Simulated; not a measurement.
## SbAs: an electron-density study

Space group R3m. No gap opens at this level; semilocal functionals can close small gaps. The cell comes from a database of computed structures, not from a measurement.

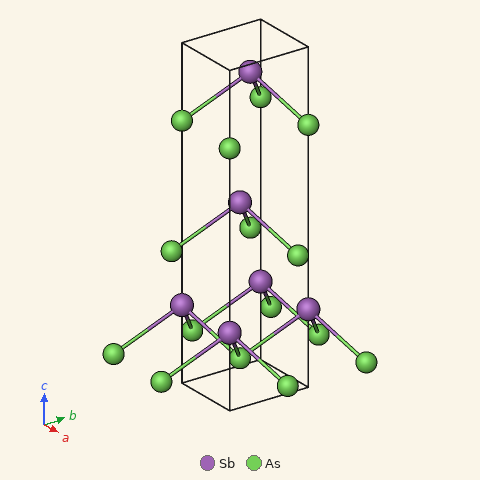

The conventional cell.

The calculation's input:

```
crystal:
  lattice:
    - [-2.0327141219, 3.5207641364, 0.0]
    - [-4.0654282438, 0.0, 0.0]
    - [-2.0327141219, 1.1735880455, 3.7165943]
  atoms:
    - { symbol: Sb, position: [0.77090159, 0.77090159, 0.68729523] }
    - { symbol: As, position: [0.22910041, 0.22910041, 0.31269877] }
basis:
  ecutwfc: 500
  fft_grid_basis: typed
kpoints:
  mp_grid: { grid: [12, 12, 10] }
hamiltonian:
  xc: r2scan
  pseudopotentials: { kind: paw }
scf:
  occupations: { method: gaussian, width: 0.05 }
output:
  forces: true
  stress: true
  eigenvalues: true
  bader: true
  write_density: true
  volumetric_format: npy
  elf: true
```

Launched as:

```sh
dft run input.yaml --threads 1 --pin off --max-ram 2560MiB --backend cpu --events-out ev --progress --plain --runs-dir out
```

The picture shows the conventional cell (a = 4.07 Å, b = 4.07 Å, c = 11.15 Å, α = 90.00°, β = 90.00°, γ = 120.00°).

Theory: DFT r2SCAN, scalar-relativistic, plane waves, PAW.

Core electrons are frozen (PAW), so the maps are meaningful between the atoms, not at the nuclei.

### 1. Bonding charge

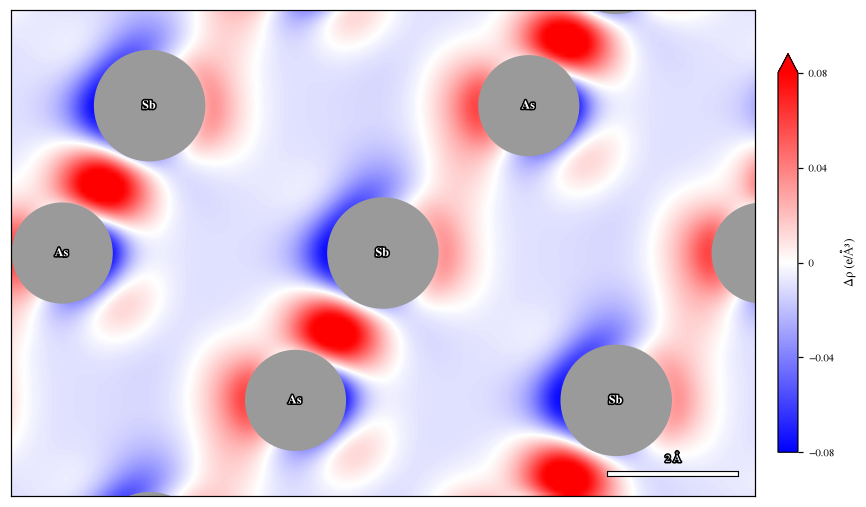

Bonding charge density, ρ(crystal) − Σ ρ(neutral atoms): a map on the (110) plane of the conventional cell, with grey discs over the atomic cores. Cores are masked to 0.9 Å (Sb) and 0.8 Å (As).

Question: Where does charge go when the atoms form this crystal?

Answer: As–Sb (2.73 Å): Δρ is +0.1 e/Å³ at the midpoint, with a peak of 0.1 e/Å³ 1.2 Å from As: a build-up of bond charge.
Over the whole cell, outside the masked cores, the largest gain, 0.1 e/Å³, lies 1.2 Å from an arsenic nucleus and 1.5 Å from an antimony one, and the largest loss, 0.07 e/Å³, lies 1.0 Å from an antimony nucleus.
In all about 0.20 e an atom is rearranged against the free atoms.
Bader charges: Sb +0.43 and As −0.43 e.

### 2. States by energy

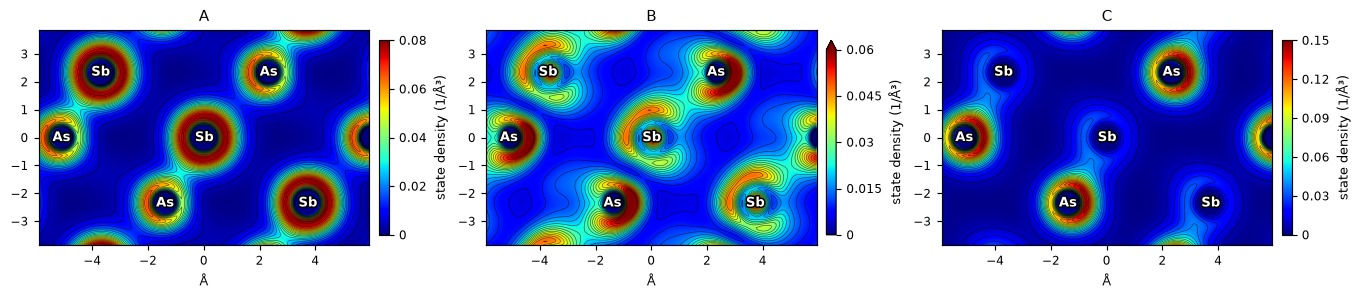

SbAs: densities of the states in three energy windows, on the (110) plane of the conventional cell.

Question: Match the panels to the energy ranges (zero at the Fermi level): −14.4 to −11.6 eV, −10.4 to −6.9 eV and 0.0 to +1.2 eV.

Answer: Panel A: −10.4 to −6.9 eV, the lower third of the occupied valence band, mainly Sb 5s (55 %), As 4s (20 %) and As 4p (20 %).
Panel B: 0.0 to +1.2 eV, the empty states just over the Fermi level, mainly Sb 5p (50 %) and As 4p (35 %).
Panel C: −14.4 to −11.6 eV, a separate group of bands, mainly As 4s (60 %), Sb 5s (20 %) and Sb 5p (15 %).
The characters are Löwdin shares on a minimal set of atomic orbitals.

### 3. Moving an atom

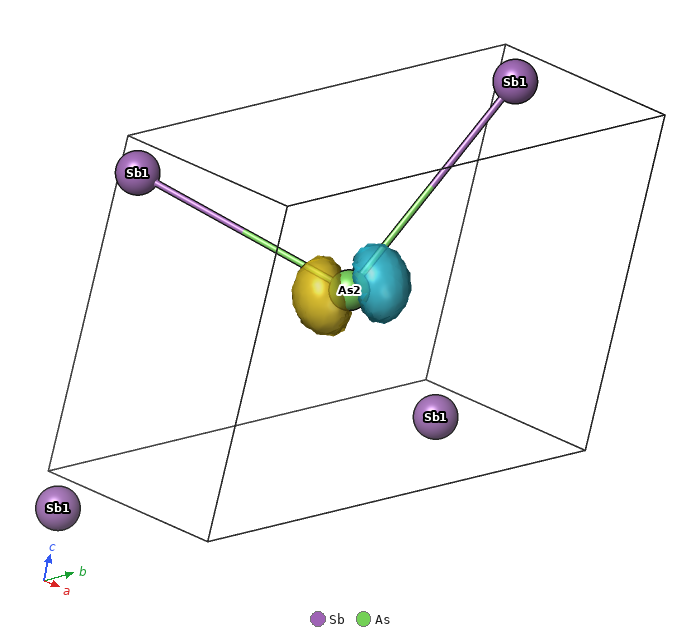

SbAs: one atom of the 2-atom cell (and its periodic copies) was moved a little. Density after less density before, yellow at +1 and cyan at −1 e/Å³, seen slightly off an axis; cell a = 4.07 Å, b = 4.07 Å, c = 4.40 Å, α = 62.46°, β = 62.46°, γ = 60.00°. The lobes lie largely inside the PAW sphere, where the density is a smoothed one.

Question: Find the displaced atom and its direction.

Answer: As2 moved towards the yellow lobe, to the left in the picture. In the run the shift was 0.05 Å along [0 −1 0] in the axes of the cell drawn.

Question: How much does the computed force on the atom change?

Answer: The force on it changes by 0.18 eV/Å along the move, against it: a stiffness of about 3.5 eV/Å² for this sublattice shift.

### 4. Change of volume

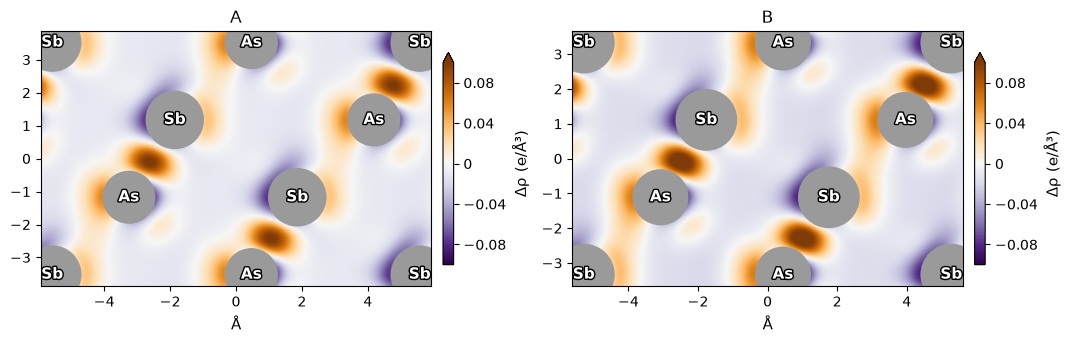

SbAs: deformation density on the (110) plane of the conventional cell at two volumes, with the same fractional coordinates and one colour scale. Grey discs cover the cores.

Question: How do the two volumes compare, and how does the bonding charge respond?

Answer: A is the larger cell: B has 85 % of the volume of A.
From A to B, As–Sb goes from 2.73 to 2.59 Å, and Δρ at its midpoint from +0.1 to +0.12 e/Å³.
The pressure is 0 GPa in A and 14 GPa in B.
Bader charges in A: Sb +0.43 and As −0.43 e; in B: Sb +0.48 and As −0.48 e.
The rearranged charge is 0.20 e an atom in A and 0.21 e in B.
The scaled cell isn't relaxed: forces reach 1.2 eV/Å.

### 5. Putting it together

The two pressures give a mean stiffness −ΔP/Δln V of about 89 GPa over this range, with the atoms held at their fractional positions.

Run times: 3.7 min (base cell), 2.5 min (state densities), 5.2 min (moved atom) and 2.9 min (scaled cell), on 1 thread of Arm Neoverse N1, with other jobs on the host.
